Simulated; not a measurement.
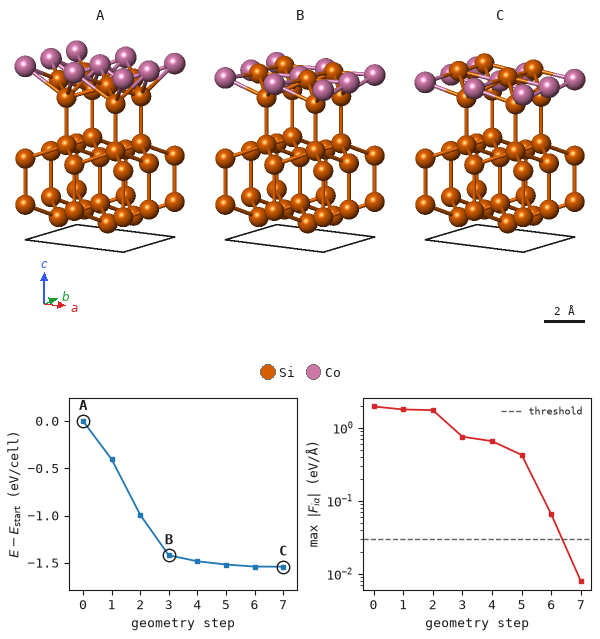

Frames of a constrained relaxation of a slab of composition CoSi6 (cut from the Fd-3m phase), marked on the history of the run. The picture is a ball-and-stick view of the 2 × 2 repeat of the cell, outlined in the plane, without the vacuum, seen slightly off an axis.

Case: Co put at a hollow Si-Si site. The slab is the (1 1 1) face of Si with Co on it. 3 atoms are held fixed.

Level of theory: DFT PBEsol, scalar-relativistic, plane waves, PAW.

Input file:
```yaml
crystal:
  lattice:
    - [3.8417168264, 0.0, 0.0]
    - [-1.9208584132, 3.3270243658, 0.0]
    - [0.0, 0.0, 26.0576844708]
  atoms:
    - { symbol: Si, position: [0.3333333333, 0.6666666667, 0.3261993601] }
    - { symbol: Si, position: [0.0, 0.0, 0.3562936366] }
    - { symbol: Si, position: [0.0, 0.0, 0.4465764664] }
    - { symbol: Si, position: [0.6666666667, 0.3333333333, 0.4759187092] }
    - { symbol: Si, position: [0.6666666667, 0.3333333333, 0.5684833002] }
    - { symbol: Si, position: [0.3333333333, 0.6666666667, 0.5943515514] }
    - { symbol: Co, position: [0.0, 0.0, 0.6265877234], spin: 3.0 }
basis:
  ecutwfc: 420
kpoints:
  mp_grid: { grid: [9, 9, 1] }
hamiltonian:
  xc: pbesol
scf:
  occupations: { method: gaussian, width: 0.05 }
output:
  forces: true
  eigenvalues: true
  populations: true
  write_density: true
  write_potential: true
  elf: true
  volumetric_format: npy
magnetization:
  spin_polarized: true
relax:
  adjacent_minimum: "off"
  f_tol: 0.03
  max_steps: 70
  constraints: [{ sites: [0, 1, 2] }]
efield:
  axis: 3
  dipole_correction: true
  ramp_width: 0.04
```

Run as
```bash
dft run input.yaml --threads 1 --pin off --max-ram 2560MiB --backend cpu --events-out ev --progress --plain --runs-dir out
```

Q: Describe the path.

A: After 7 geometry steps the energy has fallen by 1.541 eV per cell of the calculation. The largest force component left free by the constraints goes from 2 to 0.0079 eV/Å. Co7 moves most: 0.81 Å along the normal (−c). By element the largest moves are Co 0.81 Å, Si 0.46 Å. The lattice vectors keep their values. Near-neighbour distances that change, for instance: Si5–Co7 2.686 → 2.333 Å, Si5–Si6 2.318 → 2.501 Å, Si6–Co7 2.372 → 2.260 Å, Si4–Si5 2.412 → 2.393 Å. Bond angles that change, for instance: Si5–Co7–Si6 124.9° → 173.0°, Si5–Si6–Co7 176.2° → 141.4°, Si5–Co7–Si5 91.3° → 110.9°. The program noted that the starting moments weren't kept. Cost: 4.5 min on 1 thread of Intel(R) Xeon(R) Platinum 8375C CPU @ 2.90GHz (Ice Lake), on a shared host, peak memory 0.77 GiB. From step 0 to 3: Co7 moves most (0.58 Å), energy −1.420 eV per cell of the calculation. From step 3 to 7: Co7 moves most (0.23 Å), energy −0.120 eV per cell of the calculation.

Limits of the set-up: the periodic images lie only 3.8 Å apart, so the values are limited by the cell's size.
